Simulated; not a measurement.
MgCd$_{3}$ (P6_3/mmc, No. 194): the geometry relaxed with the program, DFT PBE, scalar-relativistic, plane waves, PAW.

```
Mg Cd
1.0
     6.32318    0.00000    0.00000
    -3.16159    5.47604    0.00000
     0.00000    0.00000    5.05055
Mg Cd
2 6
Direct
  0.33333 0.66667 0.25000
  0.66667 0.33333 0.75000
  0.83295 0.66591 0.25000
  0.16705 0.83295 0.75000
  0.33409 0.16705 0.25000
  0.16705 0.33409 0.75000
  0.83295 0.16705 0.25000
  0.66591 0.83295 0.75000
```

> What will an iDPC-like image along [100] show? Simulated as the projected potential of neutral atoms (B = 0.5 Å²) blurred by a 1.29 Å probe, the thin-sample limit of integrated differential phase contrast. Shot noise was added.

The columns repeat on a rectangular net of 5.05 × 5.48 Å (plane group p2mg). The brightest columns hold 2 Cd per repeat; in falling brightness follow 1 Cd + 1 Mg (about 65 %). Brightness is counted from the darkest point of the image. The closest visible columns (Cd + Mg and Cd) are 2.69 Å apart in projection. Along the beam the structure repeats every 6.32 Å (by the cell; the image doesn't show it).

```csv
column,atoms along the beam per repeat,peak brightness
Cd,2 Cd,100 %
Cd + Mg,"1 Cd, 1 Mg",65 %
```

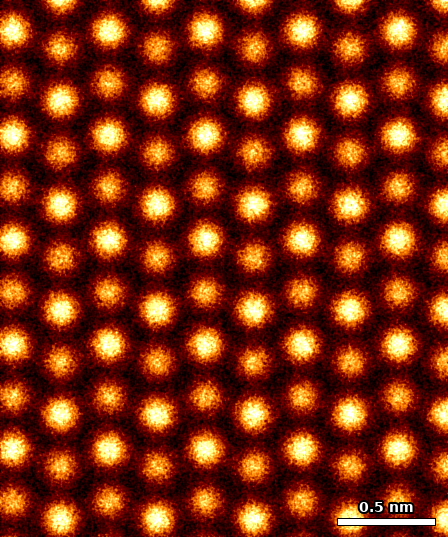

The simulated image.

The PBE cell relaxation behind this (8 atoms in its input) took 3.9 min on one thread of AMD EPYC (Zen 3), with a peak memory of 0.68 GiB. The command was `dft run input.yaml --threads 1 --pin off --max-ram 2560MiB --backend cpu --events-out ev --progress --plain --runs-dir out`. The host was shared, and the program was a development build.
